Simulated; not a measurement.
## Electronic structure of Si$_{3}$N$_{4}$ in real space

Input

```
crystal:
  lattice:
    - [0.0, 3.8946186242, 3.8946186242]
    - [3.8946186242, 0.0, 3.8946186242]
    - [3.8946186242, 3.8946186242, 0.0]
  atoms:
    - { symbol: Si, position: [0.125, 0.125, 0.625] }
    - { symbol: Si, position: [0.125, 0.625, 0.125] }
    - { symbol: Si, position: [0.625, 0.125, 0.125] }
    - { symbol: Si, position: [0.125, 0.125, 0.125] }
    - { symbol: Si, position: [0.75, 0.75, 0.75] }
    - { symbol: Si, position: [0.5, 0.5, 0.5] }
    - { symbol: "N", position: [0.3675422895, 0.3675422895, 0.3675422895] }
    - { symbol: "N", position: [0.3526268684, 0.8824577105, 0.8824577105] }
    - { symbol: "N", position: [0.8824577105, 0.8824577105, 0.3526268684] }
    - { symbol: "N", position: [0.8824577105, 0.3526268684, 0.8824577105] }
    - { symbol: "N", position: [0.3675422895, 0.3675422895, 0.8973731316] }
    - { symbol: "N", position: [0.3675422895, 0.8973731316, 0.3675422895] }
    - { symbol: "N", position: [0.8824577105, 0.8824577105, 0.8824577105] }
    - { symbol: "N", position: [0.8973731316, 0.3675422895, 0.3675422895] }
basis:
  ecutwfc: 420
kpoints:
  mp_grid: { grid: [6, 6, 6] }
  band_path:
    path:
      - [[0.0, 0.0, 0.0], [0.5, 0.0, 0.5], [0.625, 0.25, 0.625]]
      - [[0.375, 0.375, 0.75], [0.0, 0.0, 0.0], [0.5, 0.5, 0.5], [0.5, 0.25, 0.75], [0.5, 0.0, 0.5]]
    npoints: 10
hamiltonian:
  xc: pbesol
scf:
  occupations: { method: gaussian, width: 0.02 }
  n_extra_bands: 35
output:
  forces: true
  stress: true
  eigenvalues: true
  populations: true
  dos: { projected: true, de: 0.02, nscf_kmesh: { grid: [9, 9, 9] } }
  bader: false
  write_density: true
  write_potential: true
  elf: true
  volumetric_format: npy
```

Run with:

```sh
dft run input.yaml --threads 4 --pin off --max-ram 10240MiB --backend cpu --events-out ev --progress --plain --runs-dir out
```

Below, planes, directions and counts refer to the conventional cell (a = 7.79 Å, b = 7.79 Å, c = 7.79 Å, α = 90.00°, β = 90.00°, γ = 90.00°).

Space group Fd-3m; a structure from a database of computed crystals, not necessarily the ambient phase; computed pressure about −5 GPa in this cell.

All numbers below come from an electronic-structure code, DFT PBEsol, scalar-relativistic, plane waves, PAW.

Core electrons are frozen (PAW), and the valence fields are smoothed inside the atomic spheres.

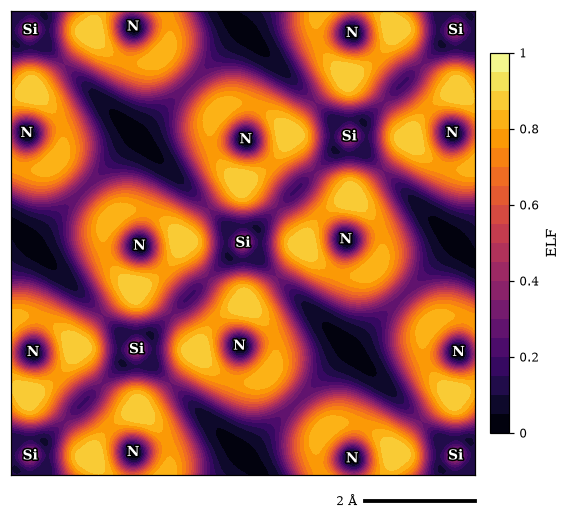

Figure 1. ELF on the (100) plane of the conventional cell.

Q: What do the fields say about this system?

A:
- The section cuts through Si and N sites.
- Si–N (1.89 Å): the ELF peaks at about 0.90 between the atoms.

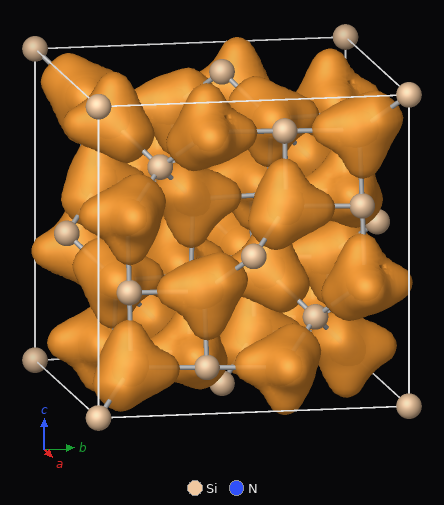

Figure 2. Isosurface of the electron localisation function at 0.7 (orange), seen slightly off an axis. Only the valence region is drawn (cores and ρ < 0.01 e/Å³ removed). Sticks mark near contacts.

Q: What do the ELF domains correspond to?

A: The surface consists of 32 regions on N in which the atom's valence shell and bonds are merged, counted in one cell of 56 atoms. Regions shared between cells count once.


Si–N (1.79 Å): the ELF peaks at about 0.90 between the atoms: a shared but strongly polarised pair.

Q: Does the calculation make it a metal, or give it a gap?

A: It is gapped, with a Kohn–Sham gap of 3.2 eV on the k-point mesh (the band edges may lie off the mesh, which would make the gap smaller).

Cost: the PBEsol single point behind this (14 atoms in its input) took 18 s (wall time) on 4 threads of Intel Xeon at 2.5 GHz (Skylake/Cascade Lake), with a peak memory of 0.64 GiB. The host was shared, so the time is rough. The program was a development build.
